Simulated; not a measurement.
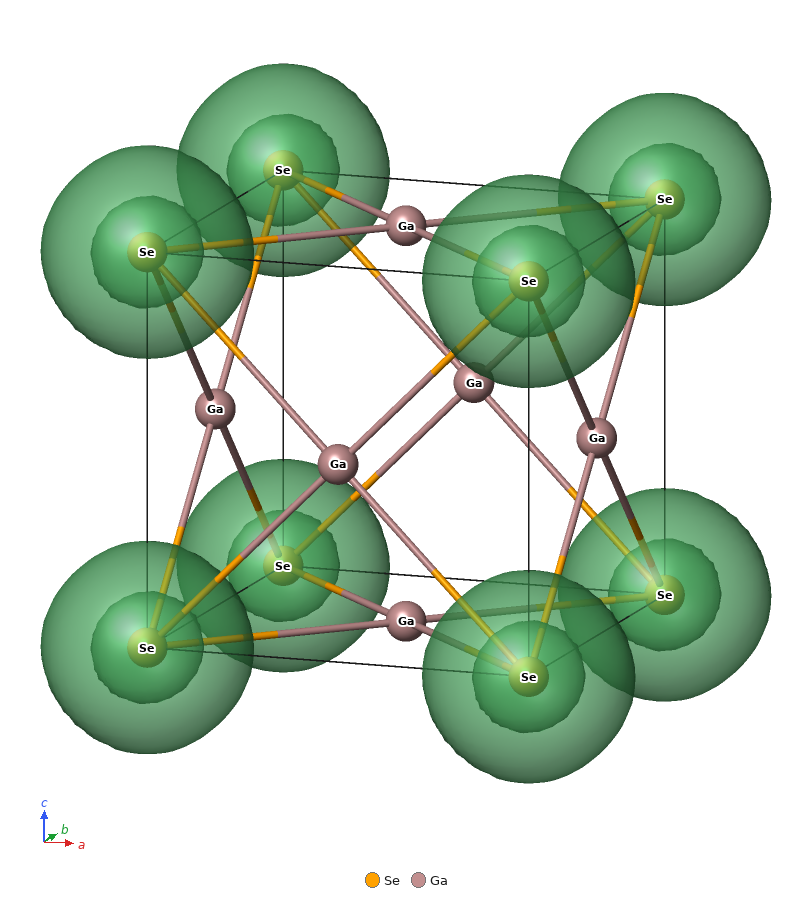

Figure 1: Ga₃Se. Isosurface of the ELF at 0.7 (green), seen slightly off an axis. Only the valence region is drawn (cores and ρ < 0.01 e/Å³ removed). Sticks mark near contacts.

Space group Pm-3m; a cell that goes back to a database of computed crystals (as listed there, or changed since), not necessarily the ambient phase.

Method: Kohn-Sham DFT of a periodic cell, r2SCAN, built-in PAW.

```
Se Ga
1.0
     4.37256    0.00000    0.00000
     0.00000    4.37256    0.00000
     0.00000    0.00000    4.37256
Se Ga
1 3
Direct
  0.00000 0.00000 0.00000
  0.50000 0.50000 0.00000
  0.50000 0.00000 0.50000
  0.00000 0.50000 0.50000
```

**Describe the localisation domains.**

The surface consists of one region wrapped around Se (its valence shell), counted in one cell of 4 atoms. Regions shared between cells count once. Profiles from the grid: Ga–Se (3.09 Å): the ELF is about 0.30 at the midpoint.

**Does the calculation give a band gap?**

It is metallic or semimetallic at this level of theory: no gap opens.

A run of the r2SCAN single point behind this (4 atoms in its input) took 4.8 s of wall time on 2 threads of Arm Neoverse V2, with a peak memory of 0.52 GiB. The host was shared, so the time is rough. The program was a development build.
